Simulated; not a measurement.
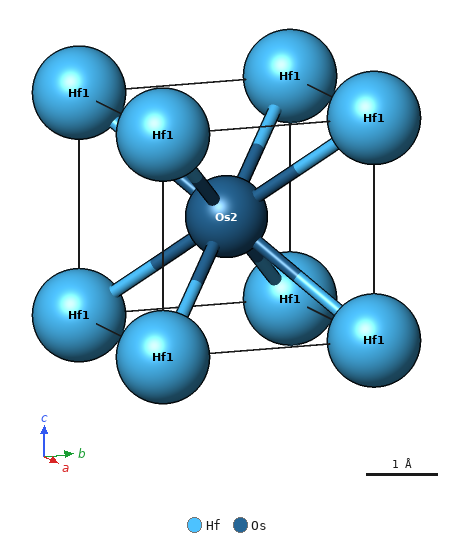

Fig. 1: The input geometry of run 1 (ball-and-stick view of the cell of the calculation, seen slightly off an axis; atoms are numbered from 1 in the order of the input). An atom can appear more than once, as a periodic image.

## Mending a geometry relaxation on HfOs

System: HfOs (2 atoms in the cell, total charge −4).
Method of run 1: DFT, LDA, plane waves, PAW, no spin polarisation.

The structure derives from an entry of the Crystallography Open Database. Some settings of this run were made unusual or wrong on purpose. Text and figures count atoms from 1; the logs count them from 0 in places.

**The input, run 1**
```yaml
crystal:
  lattice:
    - [3.239, 0.0, 0.0]
    - [0.0, 3.239, 0.0]
    - [0.0, 0.0, 3.239]
  atoms:
    - { symbol: Hf, position: [0.0, 0.0, 0.0] }
    - { symbol: Os, position: [0.5, 0.5, 0.5] }
kpoints:
  mp_grid: { grid: [10, 10, 10] }
scf:
  occupations: { method: fermi_dirac, width: 0.05 }
  max_iter: 80
hamiltonian:
  xc: lda
  pseudopotentials: { kind: paw }
output:
  forces: true
  stress: true
  efg: { contact_densities: true }
relax:
  f_tol: 0.005
  max_steps: 80
  cell: {}
total_charge: -4
```

Launched with:
```bash
dft run input.yaml --threads 1 --pin off --max-ram 2048MiB --backend cpu --events-out ev --progress --plain --runs-dir out
```

Hardware: 1 thread of Arm Neoverse N1, 112 GiB of memory available, shared host.

**Output, shortened to warnings, some set-up lines, iterations and results (run 1)**
```
Basis set: ecut = 420 eV, 691 PW (Γ)
Symmetry: 48 space group operations
k-points: 56 of 1000
Initial density: superposition of atomic densities (neutral atoms scaled as one to the charged cell's electrons: chi_scale 0, normalization atom), corrected by the library's trained network
[...]
SCF iter   1: F=—  HF=-26568.769131 eV  |F-HF|=—  |Δ(HF+E_count)|=         —  Δρ=1.58e0  dr2=8.09e2  ethr=1.77e-3  ⟨swp⟩=5.3  Hψ=6881  notcnv=0
SCF iter   2: F=—  HF=-26527.733865 eV  |F-HF|=—  |Δ(HF+E_count)|=    4.10e1  Δρ=8.66e-1  dr2=2.65e2  ethr=1.77e-3  ⟨swp⟩=3.6  Hψ=4110  notcnv=0
SCF iter   3: F=—  HF=-26507.187940 eV  |F-HF|=—  |Δ(HF+E_count)|=    2.05e1  Δρ=2.18e-1  dr2=2.04e1  ethr=1.77e-3  ⟨swp⟩=4.0  Hψ=5208  notcnv=0  defer=1
SCF iter   4: F=—  HF=-26500.075727 eV  |F-HF|=—  |Δ(HF+E_count)|=    7.11e0  Δρ=1.31e-1  dr2=6.31e0  ethr=1.77e-3  ⟨swp⟩=3.5  Hψ=4382  notcnv=0  defer=18
SCF iter   5: F=—  HF=-26499.038555 eV  |F-HF|=—  |Δ(HF+E_count)|=    1.04e0  Δρ=1.01e-1  dr2=3.34e0  ethr=1.77e-3  ⟨swp⟩=2.1  Hψ=3112  notcnv=0  defer=18
[... 73 lines ...]
SCF iter   4: F=-26433.933869 eV  HF=-26433.933869 eV  |F-HF|=3.64e-12  |Δ(HF+E_count)|=  3.64e-12  Δρ=1.97e-8  dr2=7.06e-14  ethr=1.00e-12  ⟨swp⟩=1.0  Hψ=1568  notcnv=0
SCF iter   5: F=-26433.933869 eV  HF=-26433.933869 eV  |F-HF|=7.28e-12  |Δ(HF+E_count)|=  7.28e-12  Δρ=4.14e-9  dr2=2.93e-15  ethr=1.00e-12  ⟨swp⟩=1.0  Hψ=1568  notcnv=0
SCF iter   6: F=-26433.933869 eV  HF=-26433.933869 eV  |F-HF|=0.00e0  |Δ(HF+E_count)|=  7.28e-12  Δρ=1.16e-9  dr2=1.92e-16  ethr=1.00e-12  ⟨swp⟩=3.2  Hψ=5498  notcnv=0
SCF 9 converged in 6 iterations: F = -26433.933869 eV  dr2 = 1.92e-16
relax step   9: F+E_penalty+E_count = -26433.93386897 eV  Δ(F+E_penalty+E_count) = +3.638e-12 eV  max|allowed force component| = 7.757e-30 eV/Å  Δτ_max = 0.0000 Å  P = +0.012 …
basis re-selected at this cell: Δ(F+E_penalty+E_count) = +3.638e-12 eV, ΔP = +0.000 GPa vs the last step (what re-selecting the basis moved, of the pressure what is left beyond the Pulay correction that the steps carried, after the strain that the cell walked since its last selection, with what the …
SCF converged after 6 iterations
Free energy (F): -26433.933869 eV
Harris-Foulkes:  -26433.933869 eV  (|F-HF|=0.00e0)
Internal energy: -26433.919006 eV  (E = F + TS)
E sigma→0 (E₀):  -26433.926437 eV
Entropy (-TS):   -0.014863 eV (-7.432 meV/atom)
Fermi energy:    40.417222 eV
--- Per-component energies (eV) ---
  E_band       = 768.040463
  E_kinetic    = 1205.985043
  E_local      = -3946.783558  (includes V_loc(G=0)·N_el)
  E_nonlocal   = -1195.038547
  E_hartree    = 2120.429817
  E_xc         = -645.724291
  E_vxc        = -657.748450  (∫ρ·V_xc dr)
  E_paw        = -15478.750724  (= ΣΔE_a)
  E_vpaw       = 1120.766456  (= ΣTr[D̂ρ^β])
  E_aug_tail   = -0.000113  (compensation charges beyond the density's cutoff)
  E_ewald      = -8496.856609
  E_core_change = 2.819977  (= ΣΔE_core)
  E_smearing   = -0.014863  (= −TS)
  E_closure    = -0.000000  (closes the sum)
  E_deformation_potential = -195.383132  (in the stress; not in F)
  Σ components = -26433.933869   (vs F -26433.933869, Δ=0.00e0)
--- Forces (eV/Å), atoms counted from 1 ---
  atom   1  Hf    -0.00000000     0.00000000     0.00000000
  atom   2  Os     0.00000000    -0.00000000     0.00000000
  max |Σ_I F_I| component: 1.39e-29 eV/Å
--- Stress (GPa, compression-positive) ---
        0.012137       0.000000       0.000000
        0.000000       0.012137      -0.000000
        0.000000      -0.000000       0.012137
  P = ⅓ Tr σ = 0.0121 GPa (0.121 kbar)
--- PAW observables at the nuclei: V_zz in 10²¹ V/m², potentials from the cell's mean, atoms counted from 1 ---
  atom   1  Hf V_zz =    -0.000000   η = 0.0000   by run symmetry: forbidden
            electrostatic potential = -14207.607216 V   contact ρ = 7500517.145997 e/Å³
  atom   2  Os V_zz =    +0.000000   η = 0.0000   by run symmetry: forbidden
            electrostatic potential = -15485.486992 V   contact ρ = 10272752.727281 e/Å³
--- Relaxed structure (7 steps of the walk, 7 accepted, 2 SCFs on fresh bases) ---
[...]
```

Q: Diagnose this run and give a change of the input that cures it.

A: The input was spoiled on purpose: a charge that the system can't hold (`total_charge`). So large a charge makes the cell unphysical, and its energy depends on the uniform background. The program still converged; that alone doesn't make its numbers results for the intended system. The program warns: the field gradients leave out spin–orbit coupling. The cell is charged and computed with a neutralising background, so its energy and pressure depend on the cell and aren't those of a real crystal.

A run of the same system that converges differs from this input as follows (lines with − go, lines with + come):
```diff
-  max_iter: 80
-total_charge: -4
```

**Output, shortened to warnings, some set-up lines, iterations and results (run 2)**
```
Basis set: ecut = 420 eV, 691 PW (Γ)
Symmetry: 48 space group operations
k-points: 56 of 1000
Initial density: superposition of atomic densities (neutral atoms: chi_scale 0, normalization atom), corrected by the library's trained network
[...]
SCF iter   1: F=—  HF=-26596.648300 eV  |F-HF|=—  |Δ(HF+E_count)|=         —  Δρ=8.33e-3  dr2=4.26e-2  ethr=1.77e-3  ⟨swp⟩=5.0  Hψ=5271  notcnv=0
SCF iter   2: F=—  HF=-26596.644091 eV  |F-HF|=—  |Δ(HF+E_count)|=   4.21e-3  Δρ=5.23e-3  dr2=1.66e-2  ethr=1.01e-4  ⟨swp⟩=1.1  Hψ=1910  notcnv=0
SCF iter   3: F=—  HF=-26596.642600 eV  |F-HF|=—  |Δ(HF+E_count)|=   1.49e-3  Δρ=1.88e-3  dr2=2.07e-3  ethr=3.96e-5  ⟨swp⟩=2.0  Hψ=1977  notcnv=0  defer=3
SCF iter   4: F=—  HF=-26596.640709 eV  |F-HF|=—  |Δ(HF+E_count)|=   1.89e-3  Δρ=6.62e-4  dr2=1.30e-4  ethr=4.93e-6  ⟨swp⟩=2.0  Hψ=2526  notcnv=0  defer=3
SCF iter   5: F=—  HF=-26596.640670 eV  |F-HF|=—  |Δ(HF+E_count)|=   3.90e-5  Δρ=2.32e-4  dr2=9.94e-6  ethr=3.09e-7  ⟨swp⟩=2.1  Hψ=2589  notcnv=0  defer=3
[... 43 lines ...]
SCF iter   4: F=—  HF=-26596.677376 eV  |F-HF|=—  |Δ(HF+E_count)|=   6.24e-9  Δρ=5.56e-6  dr2=2.13e-9  ethr=8.15e-11  ⟨swp⟩=2.7  Hψ=2457  notcnv=0
SCF iter   5: F=—  HF=-26596.677376 eV  |F-HF|=—  |Δ(HF+E_count)|=  2.26e-10  Δρ=9.13e-7  dr2=5.27e-11  ethr=5.07e-12  ⟨swp⟩=2.4  Hψ=2598  notcnv=0
SCF iter   6: F=-26596.677376 eV  HF=-26596.677376 eV  |F-HF|=0.00e0  |Δ(HF+E_count)|=  1.46e-11  Δρ=8.82e-8  dr2=4.52e-13  ethr=1.00e-12  ⟨swp⟩=5.5  Hψ=6624  notcnv=0
SCF 6 converged in 6 iterations: F = -26596.677376 eV  dr2 = 4.52e-13
relax step   6: F+E_penalty+E_count = -26596.67737591 eV  Δ(F+E_penalty+E_count) = +4.239e-4 eV  max|allowed force component| = 1.144e-29 eV/Å  Δτ_max = 0.0000 Å  P = +0.006 …
basis re-selected at this cell: Δ(F+E_penalty+E_count) = +4.239e-4 eV, ΔP = +0.007 GPa vs the last step (what re-selecting the basis moved, of the pressure what is left beyond the Pulay correction that the steps carried, after the strain that the cell walked since its last selection, with what the …
SCF converged after 6 iterations
Free energy (F): -26596.677376 eV
Harris-Foulkes:  -26596.677376 eV  (|F-HF|=0.00e0)
Internal energy: -26596.675641 eV  (E = F + TS)
E sigma→0 (E₀):  -26596.676509 eV
Entropy (-TS):   -0.001735 eV (-0.867 meV/atom)
Fermi energy:    24.538819 eV
--- Per-component energies (eV) ---
  E_band       = 74.604983
  E_kinetic    = 992.881455
  E_local      = -5487.256112  (includes V_loc(G=0)·N_el)
  E_nonlocal   = -1226.175455
  E_hartree    = 2577.184353
  E_xc         = -565.075157
  E_vxc        = -553.577734  (∫ρ·V_xc dr)
  E_paw        = -15435.409217  (= ΣΔE_a)
  E_vpaw       = 1194.364193  (= ΣTr[D̂ρ^β])
  E_aug_tail   = -0.000074  (compensation charges beyond the density's cutoff)
  E_ewald      = -7455.645412
  E_core_change = 2.819977  (= ΣΔE_core)
  E_smearing   = -0.001735  (= −TS)
  E_closure    = 0.000000  (closes the sum)
  Σ components = -26596.677376   (vs F -26596.677376, Δ=0.00e0)
--- Forces (eV/Å), atoms counted from 1 ---
  atom   1  Hf    -0.00000000     0.00000000     0.00000000
  atom   2  Os     0.00000000    -0.00000000     0.00000000
  max |Σ_I F_I| component: 1.92e-29 eV/Å
--- Stress (GPa, compression-positive) ---
        0.006149      -0.000000       0.000000
       -0.000000       0.006149      -0.000000
        0.000000      -0.000000       0.006149
  P = ⅓ Tr σ = 0.0061 GPa (0.061 kbar)
--- PAW observables at the nuclei: V_zz in 10²¹ V/m², potentials from the cell's mean, atoms counted from 1 ---
  atom   1  Hf V_zz =    -0.000000   η = 0.0000   by run symmetry: forbidden
            electrostatic potential = -14191.781737 V   contact ρ = 7500266.221595 e/Å³
  atom   2  Os V_zz =    +0.000000   η = 0.0000   by run symmetry: forbidden
            electrostatic potential = -15465.798791 V   contact ρ = 10272527.254385 e/Å³
--- Relaxed structure (5 steps of the walk, 4 accepted, 1 SCFs on fresh bases) ---
  F+E_penalty+E_count = -26596.67737591 eV   max|allowed force component| = 1.144e-29 eV/Å   (the final SCF, on the basis selected at the relaxed cell)
[...]
```

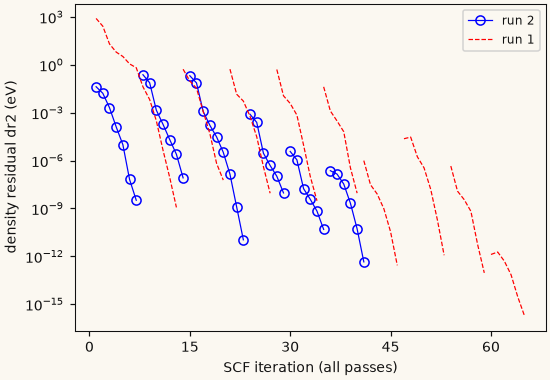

Fig. 2: Convergence of the two runs: density residual dr2 against the SCF iteration. A break in a curve parts two SCF passes. Run 2 takes 41 iterations in all, and run 1 takes 65.

**The two runs side by side**

| quantity | run 1 | run 2 |
| --- | --- | --- |
| outcome | converged | converged |
| free energy per atom (eV) | −13216.9669 | −13298.3387 |
| energy per atom, smearing taken to zero (eV) | −13216.9632 | −13298.3383 |
| pressure (GPa) | 0.01 | 0.01 |
| volume per atom (Å³) | 11.05 | 16.35 |
| largest force (eV/Å) | 0.000 | 0.000 |
| SCF iterations | 65 | 41 |
| irreducible k-points | 56 | 56 |
| wall time (shared host) | 48 s | 32 s |

The total energies belong to different systems, so their difference says nothing on which is more stable or more accurate. The volume per atom goes from 11.05 to 16.35 Å³. A charged cell is computed with a uniform neutralising background, so its energy and pressure depend on the cell and aren't those of a real crystal. The SCF takes 41 iterations over all geometry steps against 65. On the same kind of shared host run 2 took about 0.66 times as long.

Notes on run 2: Warnings of the run: the field gradients leave out spin–orbit coupling. Spin–orbit coupling is left out, which matters for Hf and Os.
